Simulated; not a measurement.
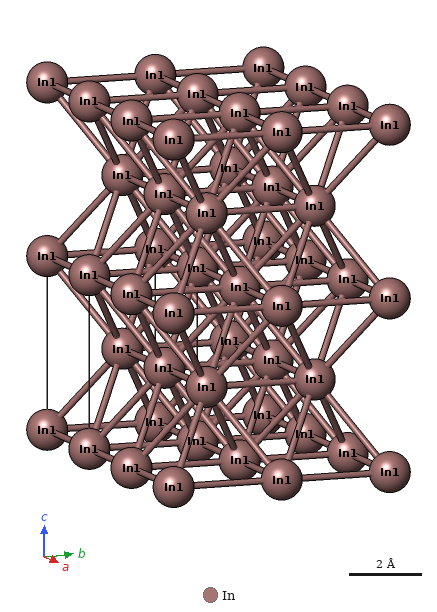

This is a symmetric starting cell of In. Style: ball-and-stick. Shown: the conventional cell (2 times the calculation's cell), repeated 3 × 2 × 2 with one cell outlined, slightly off an axis. Lengths and directions refer to the drawn axes.

Level of theory: DFT PBE, scalar-relativistic, plane waves, PAW. (plane-wave cutoff 420 eV; k-point mesh 18 × 18 × 18; occupations gaussian; smearing width 0.1 eV; no spin polarisation)

The variant: The cell is strained by +4.9 % along c and −4.1 % across it (volume −3.6 %), the atoms keeping their fractional coordinates. No relaxation follows. The starting cell wasn't computed here and needn't be at equilibrium, so the pressure needn't be due to the change alone.

Question: Predict the response.

Answer: The pressure is 3.9 GPa (not all of it need come from the change, since the unchanged cell can be under pressure at this level too). The principal stresses (compression positive) are 2.6 GPa along c and 4.6 GPa across it. All forces vanish by symmetry. Near-neighbour distances before and after: In–In 3.252 → 3.119 Å, In–In 3.378 → 3.405 Å. The space group stays I4/mmm (No. 139).

Drawn alike, the variant:

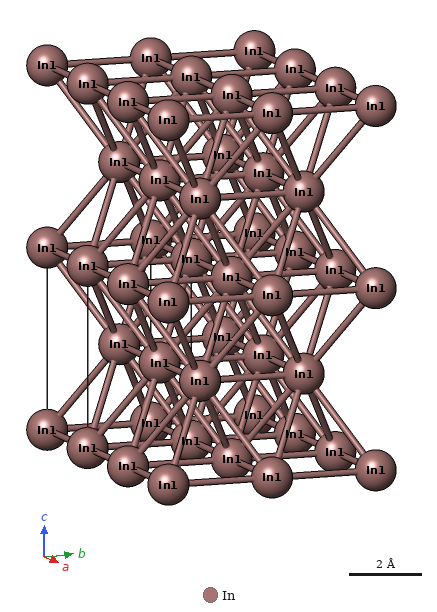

Cost: the PBE single point behind this took 24 s on one thread (processor not recorded). Launch command: `dft run input.yaml --threads 1 --pin off --max-ram 1331MiB --backend cpu --events-out ev --progress --plain --runs-dir out`. The program was a development build.
